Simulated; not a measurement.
The calculation's input:

```
crystal:
  lattice:
    - [1.6541558711, 0.9550273375, 6.8709194663]
    - [-1.6541558711, 0.9550273375, 6.8709194663]
    - [0.0, -1.9100546749, 6.8709194663]
  atoms:
    - { symbol: Mo, position: [0.6667861782, 0.6667861782, 0.6667861782] }
    - { symbol: Se, position: [0.4139679253, 0.4139679253, 0.4139679253] }
    - { symbol: Se, position: [0.2529128965, 0.2529128965, 0.2529128965] }
kpoints:
  mp_grid: { grid: [10, 10, 10] }
  band_path:
    path:
      - [0.0, 0.0, 0.0]
      - [-0.5, -0.5, -0.5]
      - [-0.5, -0.1809127139, -0.8190872861]
      - [-0.1809127139, 0.1809127139, -0.5]
      - [0.0, 0.0, -0.5]
      - [0.0, 0.3404563569, -0.3404563569]
      - [-0.3404563569, 0.0, -0.6595436431]
      - [-0.5, 0.0, -0.5]
      - [-0.1628214425, 0.1628214425, -0.5]
      - [0.0, 0.182292, -0.184896]
    npoints: 1
hamiltonian:
  xc: pbe
scf:
  occupations: { method: fermi_dirac, width: 0.02 }
  n_extra_bands: 4
output:
  forces: true
  stress: true
  eigenvalues: true
  write_density: true
  write_potential: true
  elf: true
  volumetric_format: npy
```

Run with:

```sh
dft run input.yaml --threads 4 --pin off --max-ram 4608MiB --backend cpu --events-out ev --progress --plain --runs-dir out
```

Below, planes, directions and counts refer to the conventional cell (a = 3.31 Å, b = 3.31 Å, c = 20.61 Å, α = 90.00°, β = 90.00°, γ = 120.00°).

Space group R3m; a cell that goes back to a database of computed crystals (as listed there, or changed since), not necessarily the ambient phase; started from the database structure prototype, which need not be the ambient phase; changed on purpose from its base cell (uniaxial z strain +5.2%); computed without spin polarisation.

Method: DFT, PBE, plane waves, PAW.

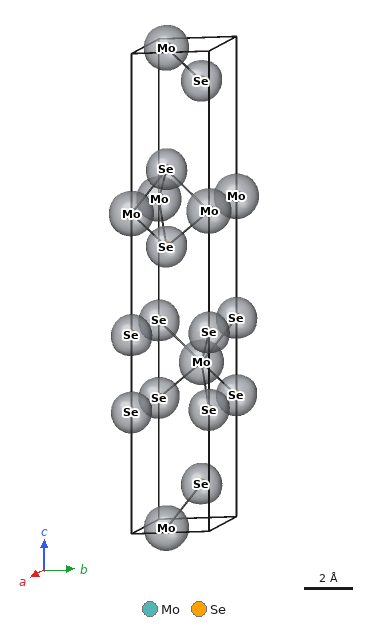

MoSe₂. Isosurface of the valence pseudo-density at 0.8 e/Å³ (grey), seen slightly off an axis. Sticks mark near contacts.

Core electrons are frozen (PAW), and the valence fields are smoothed inside the atomic spheres.

Question: What does this surface tell about the bonding?

Answer: At this value the density breaks into separate islands; it holds about 75 % of the electrons treated as valence (semicore included). It bridges none of the near contacts. It is pinched off along the sampled Mo–Se (2.53 Å) contacts. On the grid the lowest density along these lines, outside the cores, is 0.53 e/Å³ (Mo–Se, 2.53 Å).

Cost: the PBE single point behind this (3 atoms in its input) took 15 s on 4 threads of Intel Xeon at 2.5 GHz (Skylake/Cascade Lake), with a peak memory of 0.55 GiB. The host was shared, and the program was a development build.
